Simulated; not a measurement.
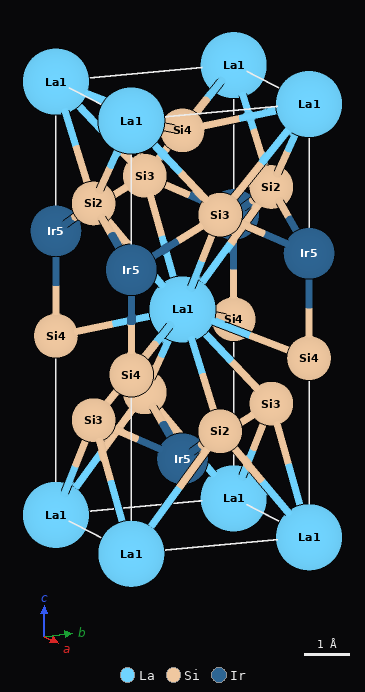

This is solid LaSi3Ir (built on the LaSi3Ir-type type). A ball-and-stick model of the conventional cell (2 times the calculation's cell), seen slightly off an axis. Lengths and directions refer to the drawn axes.

All numbers below come from DFT PBE, scalar-relativistic, plane waves, PAW. Set-up: plane-wave cutoff 420 eV; k-point mesh 10 × 10 × 10; occupations gaussian; smearing width 0.05 eV; no spin polarisation.

Change: The cell is strained by −2.0 % along b and none across it (volume −2.0 %), the atoms keeping their fractional coordinates. No relaxation follows.

What does the calculation give for the changed structure?

It costs 5.5 meV per atom. The pressure goes from 0.0 to 2.8 GPa. The principal stresses (compression positive) are 4.9 GPa along b, 1.9 GPa along c, 1.5 GPa along a. The largest force is 0.21 eV/Å, on Si3, along +c. Near-neighbour distances before and after: Ir–Si 2.400 → 2.363 to 2.402 Å, La–Si 3.159 → 3.130 Å, La–Si 3.176 → 3.147 to 3.176 Å, La–Si 3.380 → 3.353 to 3.380 Å. The space group (tolerance 0.01 Å) goes from I4mm (No. 107) to Imm2 (No. 44).

The changed structure in the same view:

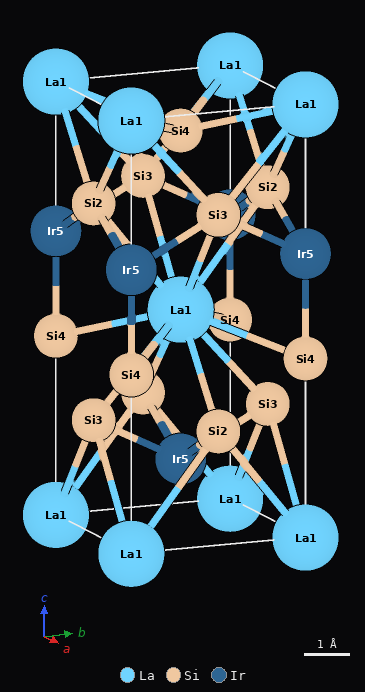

Wall time of the runs with 5 atoms in the input: PBE single point, 5.8 s; PBE cell relaxation, 23 s. They ran on 4 threads of Intel Xeon 6975P-C (Granite Rapids). Launch command: `dft run input.yaml --threads 4 --pin off --max-ram 8192MiB --backend cpu --events-out ev --progress --plain --runs-dir out`. Each time covers all that its run computed. The hosts were shared with other jobs. The program was a development build.
